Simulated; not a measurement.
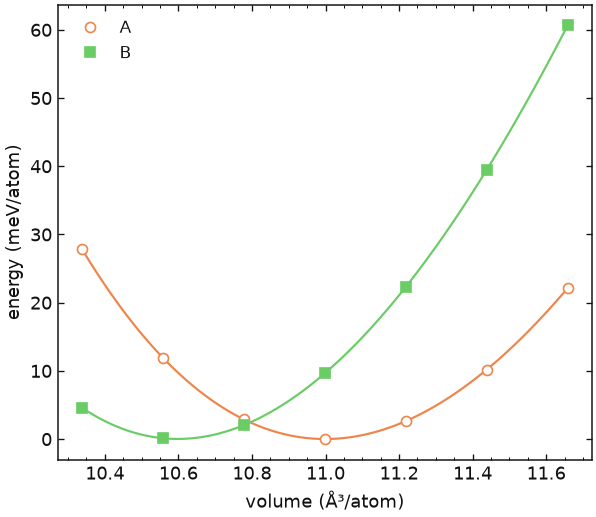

The figure compares two calculations of the energy against volume, each curve from its own zero. The first is for AlNi₃, space group Fm-3m (No. 225).

The cell holds 4 atoms.

Calculation: all-electron LAPW DFT, collinear spins; energies at scaled volumes of the given cell, shape and fractions fixed, counted from the fit's minimum, third-order Birch-Murnaghan fit. Level: LDA, collinear spin.

k mesh 8×8×8; occupations Fermi–Dirac; smearing width 0.05 eV; potentials all electron LAPW, scalar relativistic; program settings basis error eV/atom 0.002.

In the second, the level changes from LDA to r2SCAN.

**Which of A and B is the second calculation, and what did the change do?**

A. The equilibrium volume rises from 10.60 to 11.00 Å³/atom (+3.8 %) and the bulk modulus falls from 219 to 200 GPa (−8.7 %).

For both, limits of the calculation: the program warns: seeded moment not kept.

V0 and the bulk modulus come from third-order Birch–Murnaghan fits.

Wall time of the runs with 4 atoms in the input: LDA equation of state, 1.8 min; r2SCAN equation of state, 3.9 min. They ran on 4 threads of Arm Neoverse V2. The times give a sense of scale, and aren't a controlled comparison. The hosts were shared with other jobs. The program was a development build.
